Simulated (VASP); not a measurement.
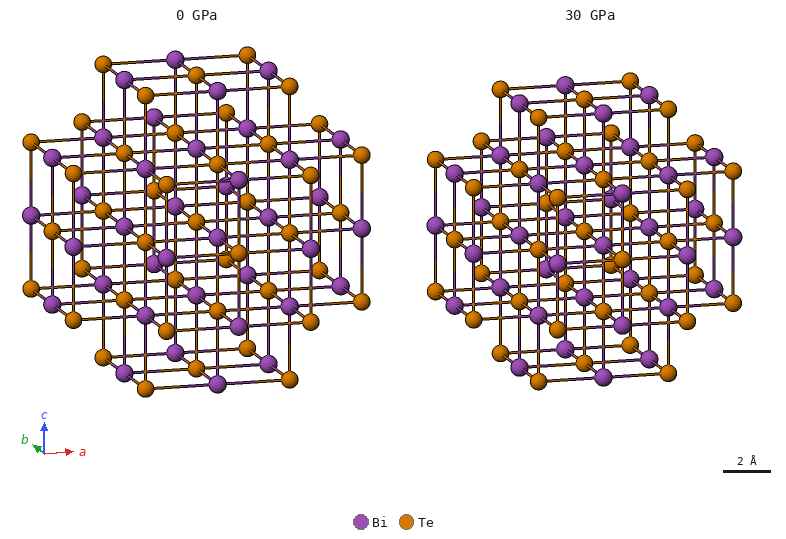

Solid BiTe (set up in Fm-3m), relaxed (cell and atoms) at several target pressures. The picture shows the first and the last member. A ball-and-stick model of the conventional cell (4 times the calculation's cell), seen slightly off an axis. Lengths and directions refer to the drawn axes.

Computed with VASP 6.6.1: PBE, VASP PAW PBE potentials, recommended. (plane-wave cutoff 600 eV; k-point mesh 7 × 7 × 7; occupations fermi-dirac; smearing width 0.05 eV; no spin polarisation)

```
pressure (GPa)  volume (Å³/atom)  a (Å)
             0            34.482  6.510
             2                 ?      ?
             5            31.596  6.323
            10            29.622  6.188
            20            26.934  5.995
            30            25.157  5.860
```

Estimate the missing row from the others, and compare with the calculation.

Murnaghan's form V = V₀(1 + B′P/B₀)^(−1/B′), with V₀ = 34.482 Å³ from the row at zero pressure, fits the other rows with B₀ = 48.0 GPa and B′ = 3.93 (largest miss 0.008 Å³). At 2 GPa it gives 34.482 × (1 + 3.93 × 2/48.0)^(−1/3.93) = 33.177 Å³ per atom. The calculation gives 33.157 Å³/atom (a = 6.425 Å). The estimate is 0.020 Å³/atom too high. From the first member to the last: Bi–Te 3.255 → 2.930 Å.

The whole series:

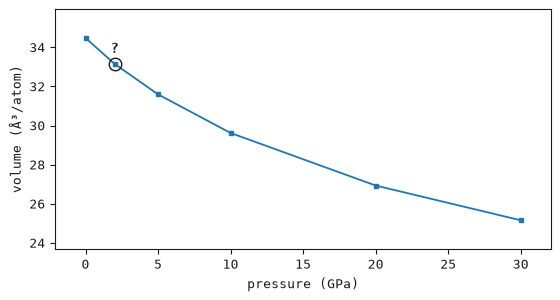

Timing: 6 timed runs behind this (PBE cell relaxation; inputs of 2 atoms) took 59 s to 3.9 min of wall time each (median 81 s), on one MPI rank of AMD EPYC 7R43 (Zen 3). Launch command: `mpirun -np 1 vasp_std > vasp.out`. The hosts were shared with other jobs, which can slow a run.
